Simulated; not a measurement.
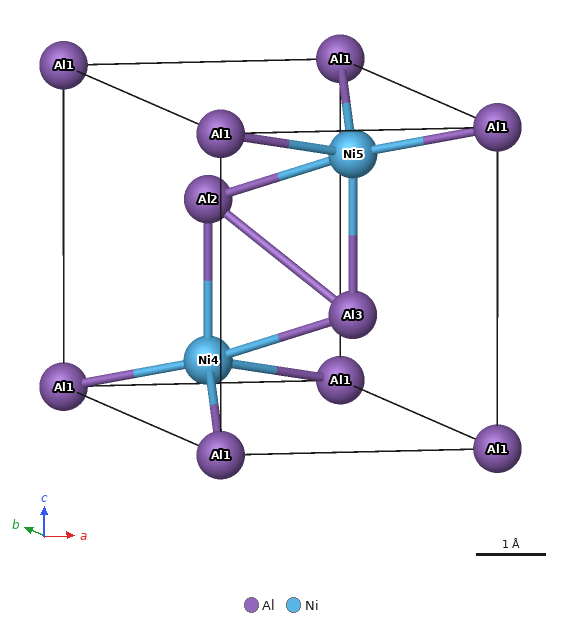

The structure as given in the input (ball-and-stick view of the cell of the calculation, seen at an oblique angle; atoms are numbered from 1 in the order of the input).

**What a change does: single-point calculation on Al$_{3}$Ni$_{2}$**

System: Al$_{3}$Ni$_{2}$ (P-3m1, 5 atoms in the cell).
Method of run A: DFT PBE, scalar-relativistic, plane waves, PAW, no spin polarisation.

The structure derives from a Materials Project entry. Text and figures count atoms from 1; the logs count them from 0 in places.

## Input file, run A
```yaml
crystal:
  lattice:
    - [4.0427420992, 0.0, 0.0]
    - [-2.0213710496, 3.5011173589, 0.0]
    - [0.0, 0.0, 4.9053659176]
  atoms:
    - { symbol: Al, position: [0.0, 0.0, 0.0] }
    - { symbol: Al, position: [0.3333333333, 0.6666666667, 0.6476161036] }
    - { symbol: Al, position: [0.6666666667, 0.3333333333, 0.3523838964] }
    - { symbol: Ni, position: [0.3333333333, 0.6666666667, 0.1465844916] }
    - { symbol: Ni, position: [0.6666666667, 0.3333333333, 0.8534155084] }
basis:
  ecutwfc: 420
kpoints:
  mp_grid: { grid: [12, 12, 8] }
hamiltonian:
  xc: pbe
scf:
  occupations: { method: gaussian, width: 0.1 }
output:
  forces: true
  stress: true
  eigenvalues: true
```

Launched with:
```bash
dft run input.yaml --threads 1 --pin off --max-ram 2560MiB --backend cpu --events-out ev --progress --plain --runs-dir out
```

Hardware: 1 thread of Intel Xeon (Granite Rapids), 64 GiB of memory available, shared host.

## Output, shortened to warnings, some set-up lines, iterations and results (run A)
```
Basis set: ecut = 420 eV, 1373 PW (Γ), exchange–correlation on 60×60×72 points (8 copies of the dense FFT grid, shifted against one another)
Symmetry: 12 space group operations
k-points: 131 of 1152
Initial density: superposition of atomic densities (neutral atoms: chi_scale 0, normalization atom), corrected by the library's trained network
[...]
SCF iter   1: F=—  HF=-13295.018102 eV  |F-HF|=—  |Δ(HF+E_count)|=         —  Δρ=2.06e-3  dr2=2.47e-3  ethr=1.77e-3  ⟨swp⟩=6.1  Hψ=16539  notcnv=0
SCF iter   2: F=—  HF=-13295.017921 eV  |F-HF|=—  |Δ(HF+E_count)|=   1.81e-4  Δρ=1.10e-3  dr2=8.01e-4  ethr=5.48e-6  ⟨swp⟩=2.0  Hψ=7037  notcnv=0
SCF iter   3: F=—  HF=-13295.017881 eV  |F-HF|=—  |Δ(HF+E_count)|=   3.96e-5  Δρ=5.26e-4  dr2=2.34e-4  ethr=1.78e-6  ⟨swp⟩=2.4  Hψ=5332  notcnv=0
SCF iter   4: F=—  HF=-13295.017852 eV  |F-HF|=—  |Δ(HF+E_count)|=   2.93e-5  Δρ=2.00e-4  dr2=2.31e-5  ethr=5.19e-7  ⟨swp⟩=2.2  Hψ=5218  notcnv=0
SCF iter   5: F=—  HF=-13295.017853 eV  |F-HF|=—  |Δ(HF+E_count)|=   1.36e-6  Δρ=7.51e-5  dr2=3.26e-6  ethr=5.14e-8  ⟨swp⟩=1.0  Hψ=3581  notcnv=0
SCF iter   6: F=-13295.017853 eV  HF=-13295.017853 eV  |F-HF|=5.39e-8  |Δ(HF+E_count)|=   3.15e-7  Δρ=8.54e-6  dr2=5.86e-8  ethr=2.22e-10  ⟨swp⟩=7.1  Hψ=17565  notcnv=0
SCF 1 converged in 6 iterations: F = -13295.017853 eV  dr2 = 5.86e-8
SCF converged after 6 iterations
Free energy (F): -13295.017853 eV
Harris-Foulkes:  -13295.017853 eV  (|F-HF|=5.39e-8)
Internal energy: -13295.011075 eV  (E = F + TS)
E sigma→0 (E₀):  -13295.014464 eV
Entropy (-TS):   -0.006778 eV (-1.356 meV/atom)
Fermi energy:    10.988115 eV
--- Per-component energies (eV) ---
  E_band       = -774.131840
  E_kinetic    = 642.033272
  E_local      = -10297.285012  (includes V_loc(G=0)·N_el)
  E_nonlocal   = 1299.661384
  E_hartree    = 4478.067710
  E_xc         = -292.003820
  E_vxc        = -309.839899  (∫ρ·V_xc dr)
  E_paw        = -4663.171243  (= ΣΔE_a)
  E_vpaw       = -1064.812097  (= ΣTr[D̂ρ^β])
  E_aug_tail   = 0.000990  (compensation charges beyond the density's cutoff)
  E_ewald      = -4462.314355
  E_smearing   = -0.006778  (= −TS)
  E_closure    = 0.000000  (closes the sum)
  Σ components = -13295.017853   (vs F -13295.017853, Δ=0.00e0)
--- Forces (eV/Å), atoms counted from 1 ---
  atom   1  Al    -0.00000000     0.00000000     0.00000000
  atom   2  Al    -0.00000000     0.00000000    -0.00059173
  atom   3  Al     0.00000000    -0.00000000     0.00059173
  atom   4  Ni    -0.00000000    -0.00000000    -0.00258544
  atom   5  Ni    -0.00000000     0.00000000     0.00258544
  max |Σ_I F_I| component: 2.31e-17 eV/Å
--- Stress (GPa, compression-positive) ---
        0.018415      -0.000000      -0.000000
       -0.000000       0.018415      -0.000000
       -0.000000      -0.000000       0.020472
  P = ⅓ Tr σ = 0.0191 GPa (0.191 kbar)
```

For run B the input was changed thus:
```diff
-    - [4.0427420992, 0.0, 0.0]
-    - [-2.0213710496, 3.5011173589, 0.0]
-    - [0.0, 0.0, 4.9053659176]
+    - [4.0831695202, 0.0, 0.0]
+    - [-2.0415847601, 3.5361285325, 0.0]
+    - [0.0, 0.0, 4.9544195768]
-    - { symbol: Al, position: [0.3333333333, 0.6666666667, 0.6476161036] }
-    - { symbol: Al, position: [0.6666666667, 0.3333333333, 0.3523838964] }
-    - { symbol: Ni, position: [0.3333333333, 0.6666666667, 0.1465844916] }
-    - { symbol: Ni, position: [0.6666666667, 0.3333333333, 0.8534155084] }
-basis:
-  ecutwfc: 420
+    - { symbol: Al, position: [0.3333333333, 0.6666666667, 0.6481849653] }
+    - { symbol: Al, position: [0.6666666667, 0.3333333333, 0.3518150347] }
+    - { symbol: Ni, position: [0.3333333333, 0.6666666667, 0.1461867101] }
+    - { symbol: Ni, position: [0.6666666667, 0.3333333333, 0.8538132899] }
+accuracy: medium
```

What does this change do to the results?

With the same functional and potentials, run B lies 4.9 meV per atom higher (other lines of the input change too). The pressure goes from 0.02 to −3.68 GPa. The volume per atom goes from 13.89 to 14.31 Å³. The number of SCF iterations is the same. The plane waves at Γ go from 1373 to 1385.

## Output, shortened to warnings, some set-up lines, iterations and results (run B)
```
Basis set: ecut = 420 eV, 1385 PW (Γ), exchange–correlation on 60×60×72 points (8 copies of the dense FFT grid, shifted against one another)
Symmetry: 12 space group operations
k-points: 131 of 1152
Initial density: superposition of atomic densities (neutral atoms: chi_scale 0, normalization atom), corrected by the library's trained network
[...]
SCF iter   1: F=—  HF=-13294.993303 eV  |F-HF|=—  |Δ(HF+E_count)|=         —  Δρ=2.52e-3  dr2=3.34e-3  ethr=1.77e-3  ⟨swp⟩=6.1  Hψ=16490  notcnv=0
SCF iter   2: F=—  HF=-13294.993155 eV  |F-HF|=—  |Δ(HF+E_count)|=   1.48e-4  Δρ=1.02e-3  dr2=6.41e-4  ethr=7.43e-6  ⟨swp⟩=2.0  Hψ=6897  notcnv=0
SCF iter   3: F=—  HF=-13294.993145 eV  |F-HF|=—  |Δ(HF+E_count)|=   1.04e-5  Δρ=5.04e-4  dr2=2.15e-4  ethr=1.42e-6  ⟨swp⟩=2.7  Hψ=5538  notcnv=0
SCF iter   4: F=—  HF=-13294.993123 eV  |F-HF|=—  |Δ(HF+E_count)|=   2.13e-5  Δρ=1.23e-4  dr2=1.09e-5  ethr=4.77e-7  ⟨swp⟩=2.3  Hψ=5290  notcnv=0
SCF iter   5: F=—  HF=-13294.993119 eV  |F-HF|=—  |Δ(HF+E_count)|=   4.75e-6  Δρ=2.61e-5  dr2=4.58e-7  ethr=2.43e-8  ⟨swp⟩=2.4  Hψ=5351  notcnv=0
SCF iter   6: F=-13294.993119 eV  HF=-13294.993119 eV  |F-HF|=2.09e-8  |Δ(HF+E_count)|=   3.91e-8  Δρ=5.87e-6  dr2=1.90e-8  ethr=2.22e-10  ⟨swp⟩=7.3  Hψ=16626  notcnv=0
SCF 1 converged in 6 iterations: F = -13294.993119 eV  dr2 = 1.90e-8
SCF converged after 6 iterations
Free energy (F): -13294.993119 eV
Harris-Foulkes:  -13294.993119 eV  (|F-HF|=2.09e-8)
Internal energy: -13294.986131 eV  (E = F + TS)
E sigma→0 (E₀):  -13294.989625 eV
Entropy (-TS):   -0.006987 eV (-1.397 meV/atom)
Fermi energy:    10.576506 eV
--- Per-component energies (eV) ---
  E_band       = -789.293463
  E_kinetic    = 639.471769
  E_local      = -10374.004968  (includes V_loc(G=0)·N_el)
  E_nonlocal   = 1300.083023
  E_hartree    = 4509.592468
  E_xc         = -290.794680
  E_vxc        = -308.243784  (∫ρ·V_xc dr)
  E_paw        = -4663.573695  (= ΣΔE_a)
  E_vpaw       = -1065.768690  (= ΣTr[D̂ρ^β])
  E_aug_tail   = 0.000997  (compensation charges beyond the density's cutoff)
  E_ewald      = -4415.761045
  E_smearing   = -0.006987  (= −TS)
  E_closure    = -0.000000  (closes the sum)
  Σ components = -13294.993119   (vs F -13294.993119, Δ=0.00e0)
--- Forces (eV/Å), atoms counted from 1 ---
  atom   1  Al     0.00000000     0.00000000     0.00000000
  atom   2  Al     0.00000000    -0.00000000    -0.00018423
  atom   3  Al     0.00000000     0.00000000     0.00018423
  atom   4  Ni     0.00000000     0.00000000    -0.00051669
  atom   5  Ni    -0.00000000    -0.00000000     0.00051669
  max |Σ_I F_I| component: 4.63e-18 eV/Å
--- Stress (GPa, compression-positive) ---
       -3.607047       0.000000       0.000000
        0.000000      -3.607047       0.000000
        0.000000       0.000000      -3.839978
  P = ⅓ Tr σ = -3.6847 GPa (-36.847 kbar)
```

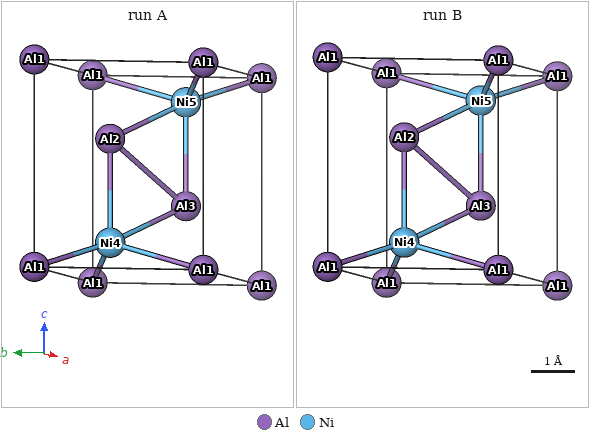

The two input geometries at one scale (ball-and-stick view of the cell of the calculation, seen at an oblique angle). No atom moves by more than 0.005 Å relative to the cell. The drawn cell changes as follows: a = b 4.043 → 4.083 Å (+1.0 %), c 4.905 → 4.954 Å (+1.0 %); the volume changes by +3.0 %. Among the contacts that change: Al2–Al3 2.747 → 2.777 Å, Al2–Ni4 2.458 → 2.487 Å, Ni4–Ni5 2.742 → 2.767 Å, Al2–Ni5 2.543 → 2.568 Å.

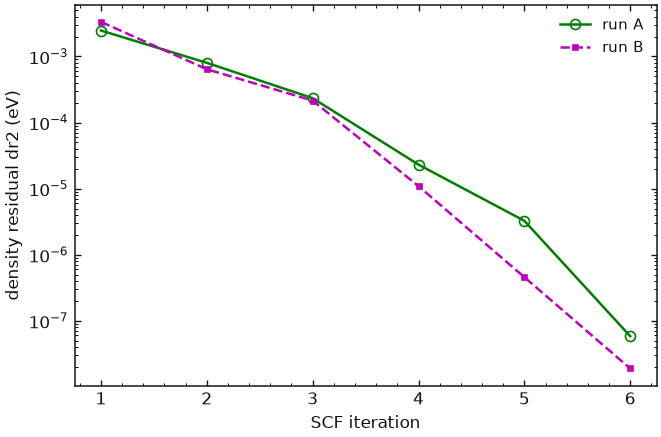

Convergence of the two runs: density residual dr2 against the SCF iteration. Run A takes 6 iterations in all, and run B takes 6.

## The two runs side by side

```csv
quantity,run A,run B
outcome,converged,converged
free energy per atom (eV),−2659.0036,−2658.9986
"energy per atom, smearing taken to zero (eV)",−2659.0029,−2658.9979
gap on the mesh (eV),0.00,0.00
pressure (GPa),0.02,−3.68
volume per atom (Å³),13.89,14.31
largest force (eV/Å),0.003,0.001
SCF iterations,6,6
irreducible k-points,131,131
plane waves at Γ,1373,1385
wall time (shared host),6.4 s,6.6 s
```

For both runs: The run has no spin polarisation, so a magnetic state may lie lower.
